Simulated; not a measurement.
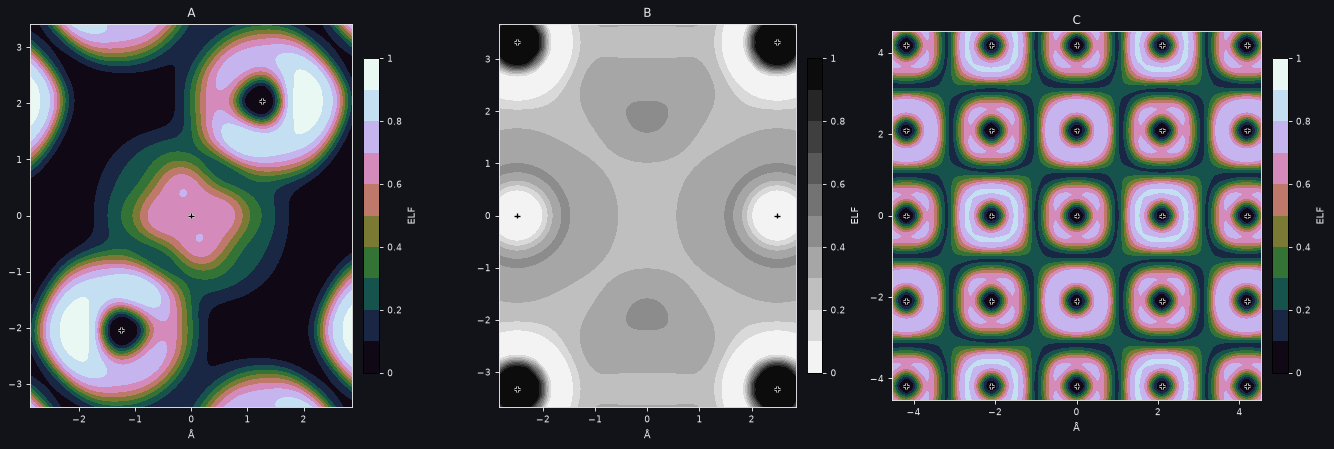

The electron localisation function of 3 systems, each on a plane through atoms (crosses mark nuclei in the plane).

Theory: DFT PBEsol, scalar-relativistic, plane waves, PAW.

System 1: PtS2, the (110) plane of the conventional cell. Space group P-3m1; not relaxed (largest force 0.6 eV/Å); computed pressure about −3 GPa in this cell.

System 2: LiPb, the (100) plane of the conventional cell. Space group R-3m; changed on purpose from its base cell (strain +0.0750 x Voigt [0, 0, 1, 0, 0, 0], atoms carried along); computed pressure about −3 GPa in this cell; computed without spin polarisation.

System 3: W3N4, the (010) plane of the conventional cell. Space group Pm-3m.

**Which map belongs to which system?**

Panel A is system 1, PtS2: the plane holds Pt and S. Pt–S (2.40 Å): the ELF peaks at about 0.90 in the valence shell of S, 0.8 Å from its nucleus, and is about 0.45 at the midpoint. Panel B is system 2, LiPb: the plane holds Li and Pb. Li–Pb (3.33 Å): the ELF is about 0.30 at the midpoint; no localised pair shows between them. Panel C is system 3, W3N4: the plane holds W and N. W–N (2.09 Å): the ELF peaks at about 0.80 in the valence shell of N, 0.6 Å from its nucleus, and is about 0.20 at the midpoint.

Wall times: PBEsol single point (2 runs, 2 to 3 atoms), 9.3 to 13 s each on one thread; PBEsol cell relaxation (7 atoms), 14 s on 2 threads. They ran on Arm Neoverse V1. This isn't a like-for-like benchmark. The hosts were shared with other jobs. The program was a development build.
